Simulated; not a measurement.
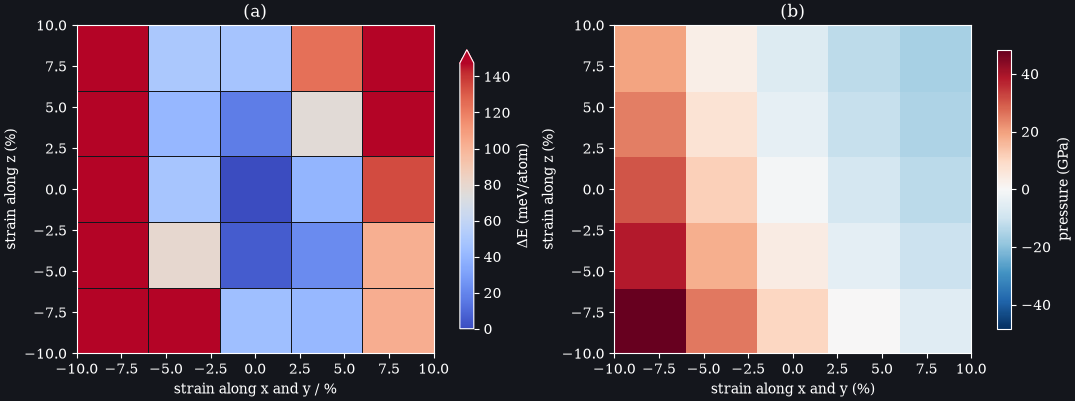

Si (I4_1/amd, No. 141; 2 atoms in the cell). The cell is strained homogeneously, by one strain along x and y and another along z, with fractional coordinates fixed (x along [1 0 0], z along [0 0 1] of the conventional cell). The first coordinate is: strain along x and y; the second: strain along z. Grid: 5 × 5 points. Energies: meV/atom, counted from the lowest grid point. The reference cell is the one listed in the database, not relaxed at this level. Level of theory: DFT LDA, scalar-relativistic, plane waves, PAW. Settings: cutoff 420 eV, k-mesh 20×20×20, gaussian smearing 0.15 eV, no spin polarisation.

Panel (a) is the energy; panel (b) is the computed pressure, in GPa.

The picture shows one coloured cell a grid point, one colour for all values above the top of the scale.

> How does the pressure vary over the map, and what is it at the lowest grid point?

It runs from −16 GPa at strain along x and y = 8 %, strain along z = 8 % to 48 GPa at strain along x and y = −8 %, strain along z = −8 %. At the lowest grid point, strain along x and y = 0 %, strain along z = 0 %, it is −1 GPa.

| strain along z ↓, strain along x and y → | −8 | −4 | 0 | 4 | 8 |
| --- | --- | --- | --- | --- | --- |
| 8 | 20 | 3 | −7 | −13 | −16 |
| 4 | 25 | 7 | −4 | −11 | −15 |
| 0 | 31 | 11 | −1 | −9 | −13 |
| −4 | 38 | 17 | 4 | −5 | −10 |
| −8 | 48 | 26 | 10 | 0 | −6 |
